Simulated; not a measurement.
System: Ti₂O, space group P-3m1 (No. 164).

Structure:
```
CELL_PARAMETERS angstrom
2.95295 0.00000 0.00000
-1.47648 2.55733 0.00000
0.00000 0.00000 4.72373
ATOMIC_POSITIONS crystal
Ti 0.66667 0.33333 0.26267
Ti 0.33333 0.66667 0.73733
O 0.00000 0.00000 0.00000
```

Input of one of the runs behind the figure:
```
crystal:
  lattice:
    - [2.9529519781, 0.0, 0.0]
    - [-1.476475989, 2.5573314292, 0.0]
    - [0.0, 0.0, 4.7237336599]
  atoms:
    - { symbol: Ti, position: [0.6666666667, 0.3333333333, 0.2626749712] }
    - { symbol: Ti, position: [0.3333333333, 0.6666666667, 0.7373250288] }
    - { symbol: O, position: [0.0, 0.0, 0.0] }
basis:
  ecutwfc: 420
kpoints:
  mp_grid: { grid: [24, 24, 12] }
hamiltonian:
  xc: pbesol
scf:
  occupations: { method: gaussian, width: 0.1 }
output:
  forces: true
  stress: true
  eigenvalues: true
```

Command:
```bash
dft run input.yaml --threads 1 --pin off --max-ram 2560MiB --backend cpu --events-out ev --progress --plain --runs-dir out
```

Calculation: energy, stress and cell of a relaxed crystal along a series of strains, atoms and what the cell freedom names relaxed within the symmetry; stress is positive in compression; plane waves with PAW datasets, Γ-centred k mesh; energies extrapolated to zero smearing. Level: PBEsol, no spin polarisation.

wave cutoff 420 eV; k mesh 24×24×12; occupations Gaussian; smearing width 0.1 eV; strain kind biaxial in the ab plane; cell freedom length and tilt of c free.

The stress yy equals the stress xx.

Predict the energy change, volume change, c/a and stress xx against strain. The strain takes the values −3, −2, −1, 0, 1, 2, 3 %.

The energy rises on both sides of the starting structure, which is therefore the lowest of these points. The energy change is 25.69 meV/atom at strain −3 % and 22.31 meV/atom at 3 %; the lowest computed point is at strain 0 % (0.00 meV/atom). The volume change rises from −3.87 % at strain −3 % to 3.96 % at 3 %. The c/a falls from 1.6849 at strain −3 % to 1.5219 at 3 %.

```csv
strain (%),energy change (meV/atom),volume change (%),c/a,stress xx (GPa)
-3,25.69,-3.87,1.6849,12.06
-2,11.09,-2.59,1.6556,7.74
-1,2.67,-1.30,1.6273,3.70
0,0.00,0.00,1.5997,0.01
1,2.62,1.30,1.5728,-3.43
2,10.14,2.61,1.5467,-6.61
3,22.31,3.96,1.5219,-9.67
```

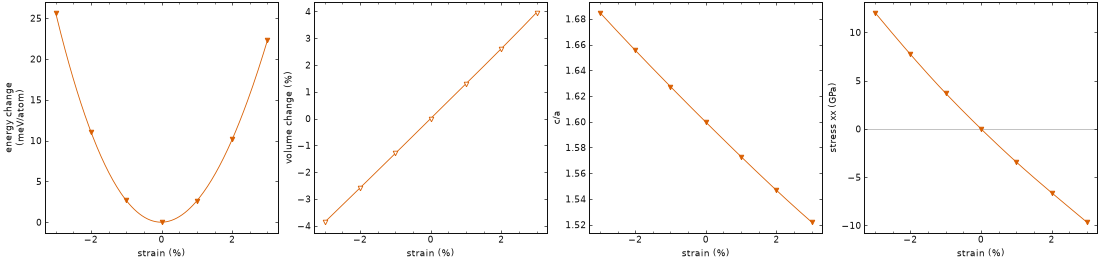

Keep in mind: no spin polarisation, a magnetic state may lie lower.

Wall-clock times with 3 atoms in the input: PBEsol single point, 28 s on one thread of Arm Neoverse V2; PBEsol cell relaxation (6 runs), 1.9 to 3.4 min each on one thread of AMD EPYC 7R43 (Zen 3). Each time covers all that its run computed. The hosts were shared with other jobs. The program was a development build.
